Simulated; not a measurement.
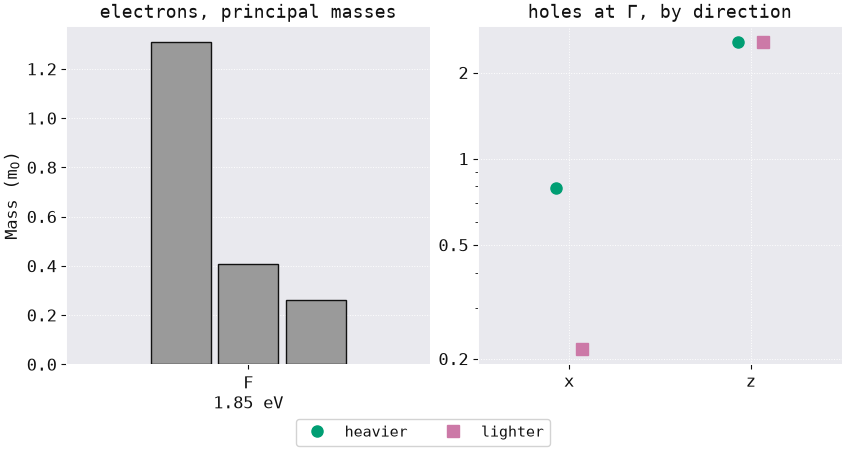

Effective masses at the band extrema of CsLuS2, space group R-3m, 4 atoms in the primitive cell, in a cell relaxed beforehand (a = 3.951 Å, c = 23.722 Å (hexagonal axes)), in units of the free-electron mass, from finite differences of the levels. Left, the three principal masses of each conduction valley, with its energy above the valence top; right, the masses of the bands that meet at the valence top.

Computed with an electronic-structure code: PBEsol, all-electron LAPW, no spin polarisation, no spin-orbit coupling, 6×6×6 k mesh, fixed occupations.

What are the masses of the lowest valley?

It lies at F, 1.85 eV above the valence top, with principal masses 1.31, 0.408 and 0.259. Its 3 equivalent valleys give a density-of-states mass N^(2/3) (m1 m2 m3)^(1/3) = 1.08.

How do the hole masses depend on direction?

Along x (in the plane) 0.789 and 0.216; along z (along c) 2.57 and 2.57.

Not shown: a further valence band at Γ, 0.105 eV under the top.

Spin-orbit coupling is left out, which matters for Lu. LDA, GGA and most meta-GGA functionals understate gaps. Semilocal functionals put the filled 4f levels of Lu too high. The cell comes from a database of computed structures, and whether it is the stable form of this composition wasn't checked. Without spin-orbit coupling the bands that meet at the top aren't the heavy and light holes of experiment. An understated gap makes light masses too light.

The run behind this (4 atoms in its input) took 32 s (wall time) on one thread of Intel Xeon Platinum 8375C (Ice Lake), with a peak memory of 0.52 GiB. Command: `dft run input.yaml --threads 1 --pin off --max-ram 3072MiB --backend cpu --events-out ev --progress --plain --runs-dir out`. The host was shared with other jobs. The program was a development build.
